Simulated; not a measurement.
**CdO: varying the input**

The task: vary one input for CdO at random, run each variation, and where one fails, undo its changes one group at a time.

Method: DFT PBE, scalar-relativistic, plane waves, PAW for the reference; the trials change it, as their inputs show.

9 further runs of the same task are left out: 3 that didn't finish, 6 set aside as unsound or not needed.

## 1. The starting structure

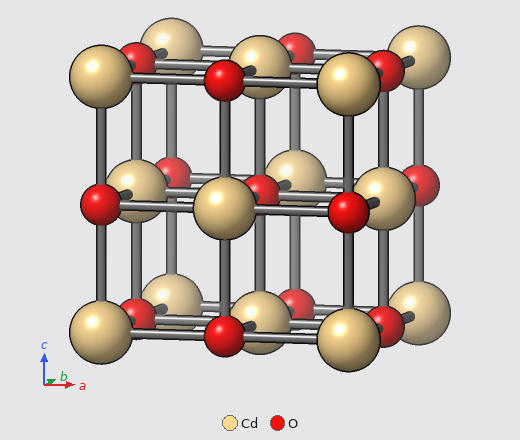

Start, viewed slightly off an axis; cadmium orange, oxygen red. Atoms on the faces are drawn again on the opposite ones. The cell drawn here is the conventional one.

Structure file:

```cif
data_structure
_symmetry_space_group_name_H-M 'P 1'
_symmetry_Int_Tables_number 1
_cell_length_a 3.3389
_cell_length_b 3.3389
_cell_length_c 3.3389
_cell_angle_alpha 60.000
_cell_angle_beta 60.000
_cell_angle_gamma 60.000
_cell_volume 26.32
loop_
_atom_site_label
_atom_site_type_symbol
_atom_site_fract_x
_atom_site_fract_y
_atom_site_fract_z
_atom_site_occupancy
Cd1 Cd 0.00000 0.00000 0.00000 1
O1 O 0.50000 0.50000 0.50000 1
```

The structure comes from the Materials Project (structure only); it is used as listed.

## 2. Reference input and run

input.yaml

```yaml
crystal:
  lattice:
    - [0.0, 2.3609927699, 2.3609927699]
    - [2.3609927699, 0.0, 2.3609927699]
    - [2.3609927699, 2.3609927699, 0.0]
  atoms:
    - { symbol: Cd, position: [0.0, 0.0, 0.0] }
    - { symbol: O, position: [0.5, 0.5, 0.5] }
basis:
  ecutwfc: 420
kpoints:
  mp_grid: { grid: [6, 6, 6] }
hamiltonian:
  xc: pbe
scf:
  occupations: { method: gaussian, width: 0.1 }
output:
  forces: true
  stress: true
  eigenvalues: true
```

Command:

```console
dft run input.yaml --threads 1 --pin off --max-ram 1331MiB --backend cpu --events-out ev --progress --plain --runs-dir out
```

Log (excerpt; [...] marks lines left out):

```text
Warning: RAYON_NUM_THREADS=1 ignored (pool sized by the plan → 1); use --threads N
[...]
Pseudopotentials: kind: paw
Pseudopotential: Cd, paw, valence charge 20, recommended cutoff 420 eV (normal), Cd.paw
Pseudopotential: O, paw, valence charge 6, recommended cutoff 420 eV (normal), O.paw
Functional definition: PBE
[...]
Crystal: 2 atoms, lattice volume = 26.322 Å³
Basis set: ecut = 420 eV, 531 PW (Γ), exchange–correlation on 48×48×48 points (8 copies of the dense FFT grid, shifted against one another)
Bands: 17, of which v1, the nominal top of the filled ones, is band 13 counted from 1 (12 counted from 0)
Symmetry: 48 space group operations
Space group: Fm-3m (ITA 225), of the structure as read, at distance tolerance 3.0e-5 Å
k-points: 16 of 216
[...]
SCF iter   1: F=—  HF=-8821.431815 eV  |F-HF|=—  |Δ(HF+E_count)|=         —  Δρ=9.00e-4  dr2=1.01e-4  ethr=1.77e-3  ⟨swp⟩=4.8  Hψ=1157  notcnv=0
[...]
SCF iter   6: F=-8821.432270 eV  HF=-8821.432270 eV  |F-HF|=2.66e-10  |Δ(HF+E_count)|=   1.11e-9  Δρ=1.13e-6  dr2=3.30e-10  ethr=1.78e-11  ⟨swp⟩=1.8  Hψ=718  notcnv=0
[...]
SCF converged after 6 iterations
Free energy (F): -8821.432270 eV
[...]
E sigma→0 (E₀):  -8821.431638 eV
Entropy (-TS):   -0.001264 eV (-0.632 meV/atom)
Fermi energy:    12.488935 eV
[...]
--- Forces (eV/Å), atoms counted from 1 ---
  atom   1  Cd    -0.00000000     0.00000000     0.00000000
  atom   2  O      0.00000000    -0.00000000     0.00000000
[...]
--- Stress (GPa, compression-positive) ---
        3.949705      -0.000000      -0.000000
       -0.000000       3.949705      -0.000000
        0.000000       0.000000       3.949705
  P = ⅓ Tr σ = 3.9497 GPa (39.497 kbar)
--- Band table (eV; the first three rows and the last of 16) ---
  k-point 0: bands = ["-87.9967", "-49.0865", "-49.0865", "-49.0865", "-4.8516", "5.7276", "5.7276", "5.7276", "6.0223", "6.0223", "11.0946", "11.0946", "11.0946", "11.9654", "26.9125", "29.3405", "29.3405"]
[...]
```

Wall time 2.1 s (1 thread of an x86-64 CPU, shared host); peak memory 0.28 GiB.

Read-out: -4410.7158 eV/atom at zero smearing, pressure 3.95 GPa and no gap on the mesh.

These settings were drawn at random to show what each does; none of the numbers is a converged property of the crystal. Energies are extrapolated to zero smearing. Many trials also carry a cap on SCF cycles, which stays when other changes are undone.

## 3. Trial 1

input.yaml: that of step 2 with these lines changed.

```diff
@@ -10,2 +10,3 @@
   ecutwfc: 420
+  ecutrho_ratio: 4
 kpoints:
```

Command:

```console
dft run input.yaml --threads 1 --pin off --max-ram 1331MiB --backend cpu --events-out ev --progress --plain --runs-dir out
```

Log (excerpt; [...] marks lines left out):

```text
[...]
SCF converged after 6 iterations
Free energy (F): -8821.432270 eV
[...]
E sigma→0 (E₀):  -8821.431638 eV
Entropy (-TS):   -0.001264 eV (-0.632 meV/atom)
Fermi energy:    12.488935 eV
[...]
--- Forces (eV/Å), atoms counted from 1 ---
  atom   1  Cd    -0.00000000     0.00000000     0.00000000
  atom   2  O      0.00000000    -0.00000000     0.00000000
[...]
--- Stress (GPa, compression-positive) ---
        3.949705      -0.000000      -0.000000
       -0.000000       3.949705      -0.000000
        0.000000       0.000000       3.949705
  P = ⅓ Tr σ = 3.9497 GPa (39.497 kbar)
--- Band table (eV; the first three rows and the last of 16) ---
  k-point 0: bands = ["-87.9967", "-49.0865", "-49.0865", "-49.0865", "-4.8516", "5.7276", "5.7276", "5.7276", "6.0223", "6.0223", "11.0946", "11.0946", "11.0946", "11.9654", "26.9125", "29.3405", "29.3405"]
[...]
```

Run time: 2.1 s. Hardware: 1 thread of an x86-64 CPU, shared host; peak memory 0.28 GiB.

The run converges in 6 SCF iterations on 16 irreducible k-points: the reference's energy to 0.01 meV per atom, pressure 3.95 GPa, no gap on the mesh.

## 4. Trial 2

input.yaml: that of step 2 with these lines changed.

```diff
@@ -11,3 +11,3 @@
 kpoints:
-  mp_grid: { grid: [6, 6, 6] }
+  mp_grid: { grid: [4, 4, 4] }
 hamiltonian:
```

Command:

```console
dft run input.yaml --threads 1 --pin off --max-ram 1331MiB --backend cpu --events-out ev --progress --plain --runs-dir out
```

Log (excerpt; [...] marks lines left out):

```text
[...]
SCF converged after 6 iterations
Free energy (F): -8821.412949 eV
[...]
E sigma→0 (E₀):  -8821.411046 eV
Entropy (-TS):   -0.003805 eV (-1.903 meV/atom)
Fermi energy:    12.482979 eV
[...]
--- Forces (eV/Å), atoms counted from 1 ---
  atom   1  Cd    -0.00000000     0.00000000    -0.00000000
  atom   2  O      0.00000000     0.00000000     0.00000000
[...]
--- Stress (GPa, compression-positive) ---
        4.194378       0.000000      -0.000000
        0.000000       4.194378      -0.000000
       -0.000000      -0.000000       4.194378
  P = ⅓ Tr σ = 4.1944 GPa (41.944 kbar)
--- Band table (eV; the first three rows and the last of 8) ---
  k-point 0: bands = ["-88.0072", "-49.0962", "-49.0962", "-49.0962", "-4.8497", "5.7207", "5.7207", "5.7207", "6.0147", "6.0147", "11.0970", "11.0970", "11.0970", "11.9643", "26.9102", "29.3389", "29.3389"]
[...]
```

It took 1.3 s on 1 thread of an x86-64 CPU, shared host; peak memory 0.28 GiB.

The run converges in 6 SCF iterations on 8 irreducible k-points: energy 10.3 meV per atom above the reference, pressure 4.19 GPa, no gap on the mesh.

## 5. Trial 3

input.yaml: that of step 2 with these lines changed.

```diff
@@ -13,5 +13,8 @@
 hamiltonian:
-  xc: pbe
+  xc: hse03
+  dispersion: d3bj
 scf:
-  occupations: { method: gaussian, width: 0.1 }
+  occupations: { method: cold }
+  n_extra_bands: 8
+  max_iter: 64
 output:
@@ -20 +23,3 @@
   eigenvalues: true
+magnetization:
+  spin_polarized: true
```

Command:

```console
dft run input.yaml --threads 1 --pin off --max-ram 1331MiB --backend cpu --events-out ev --progress --plain --runs-dir out
```

Log:

```text
Error: YAML parse error: error: line 14 column 7: hamiltonian.xc: unknown variant `hse03`, expected one of `lda`, `lda-pw`, `pw92`, `pbe`, `pbesol`, `rpbe`, `revpbe`, `blyp`, `pbe0`, `revpbe0`, `b3lyp`, `b3lyp5`, `hse06`, `wpbeh`, `hiss`, `lc_wpbe`, `cam_b3lyp`, `hf`, `r2scan`, `r2scanh`, `r2scan0`, `r2scan50`
  --> <input>:14:7
   |
12 |   mp_grid: { grid: [6, 6, 6] }
13 | hamiltonian:
14 |   xc: hse03
   |       ^ hamiltonian.xc: unknown variant `hse03`, expected one of `lda`, `lda-pw`, `pw92`, `pbe`, `pbesol`, `rpbe`, `revpbe`, `blyp`, `pbe0`, `revpbe0`, `b3lyp`, `b3lyp5`, `hse06`, `wpbeh`, `hiss`, `lc_wpbe`, `cam_b3lyp`, `hf`, `r2scan`, `r2scanh`, `r2scan0`, `r2scan50`
15 |   dispersion: d3bj
16 | scf:
   |
```

Wall time 0.03 s (1 thread, shared host); peak memory 0.05 GiB.

The program refuses the input.

## 6. Trial 3, with the functional set back

input.yaml: that of step 5 with these lines changed.

```diff
@@ -13,3 +13,3 @@
 hamiltonian:
-  xc: hse03
+  xc: pbe
   dispersion: d3bj
```

Command:

```console
dft run input.yaml --threads 1 --pin off --max-ram 1331MiB --backend cpu --events-out ev --progress --plain --runs-dir out
```

Log (excerpt; [...] marks lines left out):

```text
Warning: RAYON_NUM_THREADS=1 ignored (pool sized by the plan → 1); use --threads N
scf.n_extra_bands = 8 over 13 filled bands (N_el = 26.0): the run solves 21 bands
[...]
Pseudopotentials: kind: paw
Pseudopotential: Cd, paw, valence charge 20, recommended cutoff 420 eV (normal), Cd.paw
Pseudopotential: O, paw, valence charge 6, recommended cutoff 420 eV (normal), O.paw
Functional definition: PBE
[...]
Crystal: 2 atoms, lattice volume = 26.322 Å³
Basis set: ecut = 420 eV, 531 PW (Γ), exchange–correlation on 48×48×48 points (8 copies of the dense FFT grid, shifted against one another)
Bands: 21, of which v1, the nominal top of the filled ones, is band 13 counted from 1 (12 counted from 0)
Symmetry: 48 space group operations
Space group: Fm-3m (ITA 225), of the structure as read, at distance tolerance 3.0e-5 Å
k-points: 16 of 216
[...]
SCF converged after 10 iterations
Magnetization: 0.0000 μB (13.0000 up, 13.0000 down)
Absolute magnetization: 0.0000 μB (∫|ρ↑−ρ↓|)
Spin contamination: 0.0000 ħ² per cell (⟨S²⟩ above its minimum at these occupations)
Per-site moments (μB) at R_I (Å): [(0.0, 0.9739095175837502), (0.0, 0.9739095175837502)]
Free energy (F): -8822.009419 eV
[...]
E sigma→0 (E₀):  -8822.010251 eV
Entropy (-TS):   0.002497 eV (1.248 meV/atom)
Fermi energy:    12.435454 eV
[...]
--- Forces (eV/Å), atoms counted from 1 ---
  atom   1  Cd    -0.00000000     0.00000000     0.00000000
  atom   2  O      0.00000000    -0.00000000     0.00000000
[...]
--- Stress (GPa, compression-positive) ---
        0.429752       0.000000      -0.000000
        0.000000       0.429752       0.000000
       -0.000000       0.000000       0.429752
  P = ⅓ Tr σ = 0.4298 GPa (4.298 kbar)
--- Band table (eV; the first three rows and the last of 32) ---
[... band rows left out ...]
[...]
```

It took 2.8 s on 1 thread of an x86-64 CPU, shared host; peak memory 0.28 GiB.

The run converges in 10 SCF iterations on 16 irreducible k-points: pressure 0.43 GPa, no gap on the mesh, cell moment 0.00 μB. It warns that no starting moments were given; that the state wasn't tested for a lower one.

## 7. Trial 4

input.yaml: that of step 2 with these lines changed.

```diff
@@ -11,3 +11,3 @@
 kpoints:
-  mp_grid: { grid: [6, 6, 6] }
+  mp_grid: { kspacing: 0.65 }
 hamiltonian:
@@ -16,2 +16,4 @@
   occupations: { method: gaussian, width: 0.1 }
+  n_extra_bands: 0
+  max_iter: 78
 output:
@@ -20 +22,3 @@
   eigenvalues: true
+dielectric:
+  field_mesh: kpoints
```

Command:

```console
dft run input.yaml --threads 1 --pin off --max-ram 1331MiB --backend cpu --events-out ev --progress --plain --runs-dir out
```

Log:

```text
Error: dielectric: with output.stress: true / relax.cell: / md.ensemble: npt_langevin / elastic: — a dielectric run assembles no stress — the request is not carried onto its reference SCF, so the run would end without the tensor the deck asked for; drop the stress request and compute the stress in a separate scf run of the same crystal
```

Wall time 0.03 s (1 thread, shared host); peak memory 0.05 GiB.

The program refuses the input.

## 8. Trial 4, with the task set back

input.yaml: that of step 7 with these lines changed.

```diff
@@ -22,3 +22 @@
   eigenvalues: true
-dielectric:
-  field_mesh: kpoints
```

Command:

```console
dft run input.yaml --threads 1 --pin off --max-ram 1331MiB --backend cpu --events-out ev --progress --plain --runs-dir out
```

Log:

```text
Error: inconsistent input (scf.n_extra_bands, scf.occupations.method): n_bands = 13 leaves no empty band above the 13 bands per channel that the deck's 26 electrons occupy, and the occupations search for the Fermi level (a smearing at a finite width, or tetrahedra): a level found among occupied bands alone can fill a metal as an insulator; raise scf.n_extra_bands until at least 14 bands are solved (omitted, it auto-derives to 17) (see scf.n_extra_bands in the input reference)
```

Run time: 0.32 s. Hardware: 1 thread, shared host; peak memory 0.08 GiB.

The program refuses the input.

(Continued in part 2 of 2.)
